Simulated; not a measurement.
# Geometry relaxation, with input and output: ScAg (part 1 of 2)

The run: geometry relaxation of ScAg (Pm-3m, 2 atoms in the cell). Method and program: DFT PBE, scalar-relativistic, plane waves, PAW, no spin polarisation.

The structure derives from an entry of the Crystallography Open Database. Figures and captions count atoms from 1; the log counts them from 0 in places.

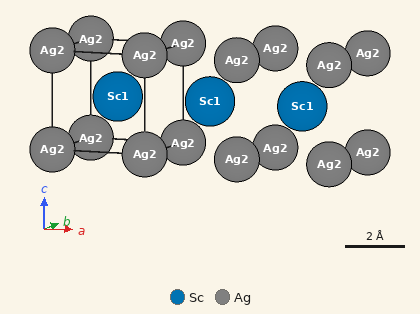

*The input geometry (spheres-only view of the cell of the calculation, repeated 3 × 1 × 1, seen slightly off an axis; atoms are numbered from 1 in the order of the input).*

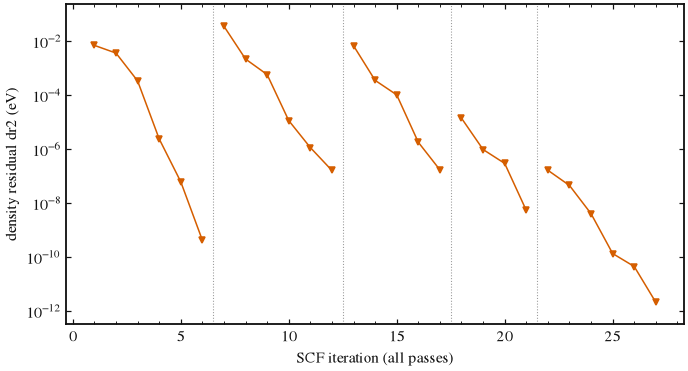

*Convergence of the self-consistent field: density residual dr2 against the SCF iteration. The dotted lines part the SCF passes of the relaxation: geometry steps, rejected trials and re-solves on a re-selected basis.*

The 5 passes take 4 to 6 iterations each, 27 in all.

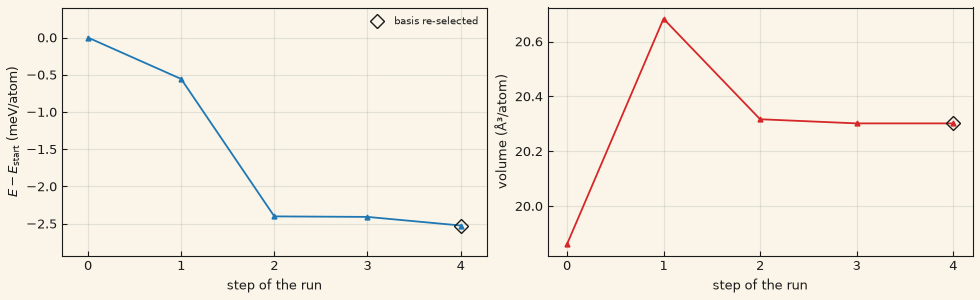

*Progress of the relaxation, step by step (the first geometry is step 0 here and step 1 in the log).*

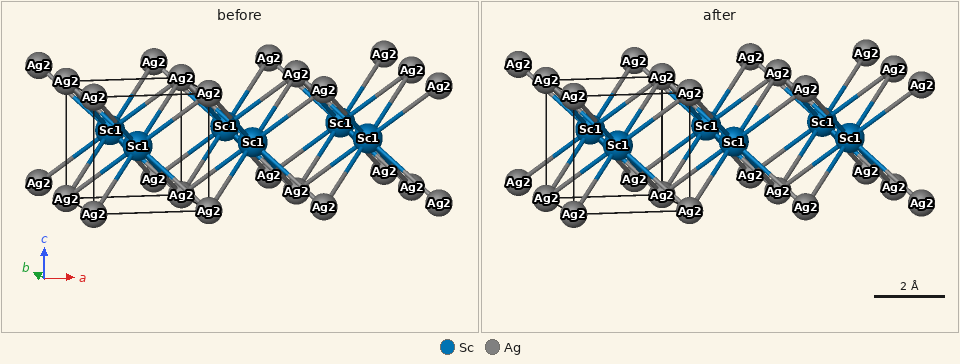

*Before (left) and after (right) the relaxation, at one scale (ball-and-stick view of the cell of the calculation, repeated 3 × 2 × 1, seen slightly off an axis).*

After 3 geometry steps the energy has fallen by 2.4 meV per atom. All forces vanish by symmetry, so only the cell relaxes. Pressure: 1.88 GPa at the start and 0.00 GPa at the end. No atom moves by more than 0.005 Å relative to the cell. The drawn cell changes as follows: a = b = c 3.412 → 3.437 Å (+0.7 %); the volume changes by +2.2 %. Among the contacts that change: Sc1–Ag2 2.955 → 2.977 Å. The space group stays Pm-3m (No. 221). A last SCF at the same geometry on a re-selected plane-wave basis shifts the energy by −0.1 meV per atom. (Atoms are counted from 1 in the order of the input.)

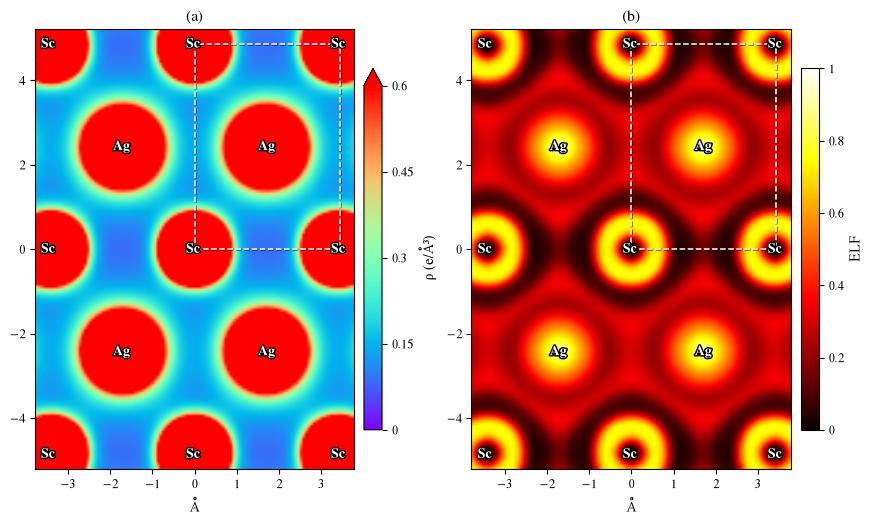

*(a) valence pseudo-density; (b) electron localisation function on the (11̄0) plane of the conventional cell.*

The section cuts through Sc and Ag sites. Sc–Ag (2.98 Å): ρ is about 0.18 e/Å³ halfway; the ELF is about 0.25 at the midpoint (no shared electron pair). Away from the nuclei the density in this plane falls to 0.09 e/Å³ at its lowest. The strong features right at Sc and Ag lie inside the PAW spheres (semicore, d or f shells) and say nothing about bonding. In a PAW calculation such maps are meaningful between the atoms, not at the nuclei.

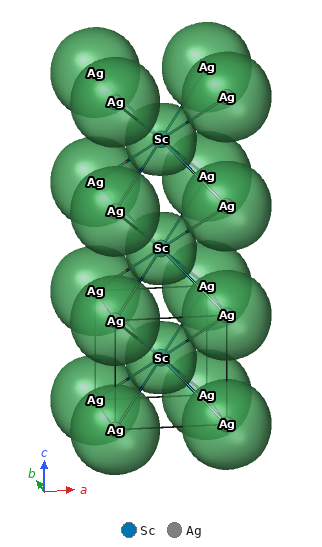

*Isosurface of the valence electron density at 0.2 e/Å³ (green), seen slightly off an axis. Sticks mark near contacts. The outline is the cell set on symmetry axes.*

At this value the density breaks into separate islands; it holds about 90 % of the electrons treated as valence (semicore included). It is pinched off along the Sc–Ag (2.98 Å) contacts. On the grid the lowest density along these lines, outside the cores, is 0.17 e/Å³ (Sc–Ag, 2.98 Å).

The input that produced these results follows, with the program's output.

**Input file**
```yaml
crystal:
  lattice:
    - [3.412, 0.0, 0.0]
    - [0.0, 3.412, 0.0]
    - [0.0, 0.0, 3.412]
  atoms:
    - { symbol: Sc, position: [0.5, 0.5, 0.5] }
    - { symbol: Ag, position: [0.0, 0.0, 0.0] }
basis:
  ecutwfc: 420
kpoints:
  mp_grid: { grid: [12, 12, 12] }
hamiltonian:
  xc: pbe
scf:
  occupations: { method: gaussian, width: 0.1 }
output:
  forces: true
  stress: true
  eigenvalues: true
  write_density: true
  write_potential: true
  elf: true
  volumetric_format: npy
relax:
  adjacent_minimum: "off"
  f_tol: 0.005
  max_steps: 80
  cell: { stress_tol: 0.05 }
```

Launch command:
```bash
dft run input.yaml --threads 1 --pin off --max-ram 2560MiB --backend cpu --events-out ev --progress --plain --runs-dir out
```

**Output**
```
Engine: dft, aarch64-unknown-linux-gnu
Pseudopotentials: kind: paw
Pseudopotential: Sc, paw, valence charge 11, recommended cutoff 420 eV (normal), Sc.paw
Pseudopotential: Ag, paw, valence charge 19, recommended cutoff 420 eV (normal), Ag.paw
Functional definition: PBE
  parameter kappa = 0.804
  parameter beta = 0.06672455060314922
  exchange = pbe_x(kappa = kappa, mu = beta*pi^2/3)
  correlation = pbe_c(beta = beta)
Crystal: 2 atoms, lattice volume = 39.722 Å³
Basis set: ecut = 420 eV, 751 PW (Γ), exchange–correlation on 48×48×48 points (8 copies of the dense FFT grid, shifted against one another)
Bands: 19, of which v1, the nominal top of the filled ones, is band 15 counted from 1 (14 counted from 0)
Symmetry: 48 space group operations
Space group: Pm-3m (ITA 221), of the structure as read, at distance tolerance 3.4e-5 Å
k-points: 84 of 1728
Non-local potential: Sc, projectors of the file, l = 0: 3, l = 1: 2, l = 2: 3, l = 3: 1
Non-local potential: Ag, projectors of the file, l = 0: 3, l = 1: 2, l = 2: 2, l = 3: 1
PAW form: soft (Blöchl's): semilocal exchange-correlation on the pseudo side does not see the compensation charge
PAW one-centre angular grid: Sc, 590 points (default); XC on 64 Gauss nodes
PAW one-centre angular grid: Ag, 590 points (default); XC on 64 Gauss nodes
Initial density: superposition of atomic densities (neutral atoms: chi_scale 0, normalization atom), corrected by the library's trained network
Initial wavefunctions: pseudopotential atomic-orbital guess
Functional: x = pbe(κ = 0.804, μ = 0.2195149727645171), c = pbe(β = 0.06672455060314922)
SCF iter   1: F=—  HF=-9726.946241 eV  |F-HF|=—  |Δ(HF+E_count)|=         —  Δρ=3.19e-3  dr2=7.10e-3  ethr=1.77e-3  ⟨swp⟩=4.2  Hψ=5974  notcnv=0
preconditioner: auto → none  [metal: Δε(μ)=0.087 eV  Ē_g=5.837 eV  σ=0.100 eV  W_gap=0.45  n_scr=6 (ndim 8)  ℏωp=22.0 eV  f_vac=0.000  D(μ)=1.08/eV (n_scr^D=6)  sad-step TF]
SCF iter   2: F=—  HF=-9726.945572 eV  |F-HF|=—  |Δ(HF+E_count)|=   6.70e-4  Δρ=2.15e-3  dr2=3.68e-3  ethr=2.37e-5  ⟨swp⟩=1.0  Hψ=2268  notcnv=0
SCF iter   3: F=—  HF=-9726.944716 eV  |F-HF|=—  |Δ(HF+E_count)|=   8.55e-4  Δρ=9.54e-4  dr2=3.44e-4  ethr=1.23e-5  ⟨swp⟩=2.2  Hψ=2095  notcnv=0
SCF iter   4: F=—  HF=-9726.944634 eV  |F-HF|=—  |Δ(HF+E_count)|=   8.20e-5  Δρ=1.10e-4  dr2=2.43e-6  ethr=1.15e-6  ⟨swp⟩=2.0  Hψ=2125  notcnv=0
SCF iter   5: F=—  HF=-9726.944579 eV  |F-HF|=—  |Δ(HF+E_count)|=   5.48e-5  Δρ=1.82e-5  dr2=6.25e-8  ethr=8.10e-9  ⟨swp⟩=2.3  Hψ=2611  notcnv=0
SCF iter   6: F=-9726.944580 eV  HF=-9726.944580 eV  |F-HF|=3.06e-10  |Δ(HF+E_count)|=   8.07e-8  Δρ=1.78e-6  dr2=4.28e-10  ethr=2.08e-10  ⟨swp⟩=4.6  Hψ=8426  notcnv=0
SCF 1 converged in 6 iterations: F = -9726.944580 eV  dr2 = 4.28e-10
  greatest PAW one-centre occupation: 1.001 electrons in one spin orbital (limit 2), on the Ag atom at site 1 (counted from 0), in its partial waves of l = 0
relax step   1: F+E_penalty+E_count = -9726.94457951 eV  Δ(F+E_penalty+E_count) = +0.000e0 eV  max|allowed force component| = 2.679e-29 eV/Å  Δτ_max = 0.0000 Å  P = +1.875 GPa  Ω = 39.722 Å³  (6 SCF iters, dr2 threshold 1.00e-7 eV, accepted)
Crystal: 2 atoms, lattice volume = 41.366 Å³
Basis set: ecut = 420 eV, 799 PW (Γ), exchange–correlation on 48×48×48 points (8 copies of the dense FFT grid, shifted against one another)
Initial density: handed on by an earlier stage of this run
Initial wavefunctions: those handed on with the density
iter 1 solved again at ethr=1.19e-4 eV; its pass at ethr=3.10e-3 eV (dr2=3.58e-2 eV) is discarded
SCF iter   1: F=—  HF=-9726.954048 eV  |F-HF|=—  |Δ(HF+E_count)|=         —  Δρ=7.19e-3  dr2=3.62e-2  ethr=1.19e-4  ⟨swp⟩=1.0  Hψ=8137  notcnv=0
preconditioner: auto → Kerker (q_TF=auto, 2.586 Å⁻¹)  [metal: Δε(μ)=0.080 eV  Ē_g=5.748 eV  σ=0.100 eV  W_gap=0.40  n_scr=18 (ndim 8)  ℏωp=21.6 eV  f_vac=0.000  D(μ)=1.15/eV (n_scr^D=6)]
SCF iter   2: F=—  HF=-9726.946392 eV  |F-HF|=—  |Δ(HF+E_count)|=   7.66e-3  Δρ=2.22e-3  dr2=2.21e-3  ethr=1.19e-4  ⟨swp⟩=2.0  Hψ=2366  notcnv=0
SCF iter   3: F=—  HF=-9726.945893 eV  |F-HF|=—  |Δ(HF+E_count)|=   4.99e-4  Δρ=1.22e-3  dr2=5.87e-4  ethr=7.35e-6  ⟨swp⟩=1.6  Hψ=1670  notcnv=0
SCF iter   4: F=—  HF=-9726.945753 eV  |F-HF|=—  |Δ(HF+E_count)|=   1.40e-4  Δρ=2.18e-4  dr2=1.16e-5  ethr=1.96e-6  ⟨swp⟩=2.3  Hψ=2411  notcnv=0
SCF iter   5: F=—  HF=-9726.945692 eV  |F-HF|=—  |Δ(HF+E_count)|=   6.08e-5  Δρ=5.36e-5  dr2=1.16e-6  ethr=3.86e-8  ⟨swp⟩=2.0  Hψ=2521  notcnv=0
SCF iter   6: F=-9726.945692 eV  HF=-9726.945692 eV  |F-HF|=9.19e-8  |Δ(HF+E_count)|=   1.04e-7  Δρ=1.74e-5  dr2=1.64e-7  ethr=6.67e-10  ⟨swp⟩=8.0  Hψ=9800  notcnv=0
SCF 2 converged in 6 iterations: F = -9726.945692 eV  dr2 = 1.64e-7
relax step   2: F+E_penalty+E_count = -9726.94569184 eV  Δ(F+E_penalty+E_count) = -1.112e-3 eV  max|allowed force component| = 6.179e-30 eV/Å  Δτ_max = 0.0000 Å  P = -1.446 GPa  Ω = 41.366 Å³  energy of the carried Pulay correction = -4.329e-4 eV  (6 SCF iters, dr2 threshold 2.00e-7 eV, accepted)
Crystal: 2 atoms, lattice volume = 40.633 Å³
iter 1 solved again at ethr=2.35e-5 eV; its pass at ethr=3.10e-3 eV (dr2=7.05e-3 eV) is discarded
```

Timing: a run of the PBE cell relaxation behind this (2 atoms in its input) needed 19 s of wall time on one thread (processor not recorded). The program was a development build.
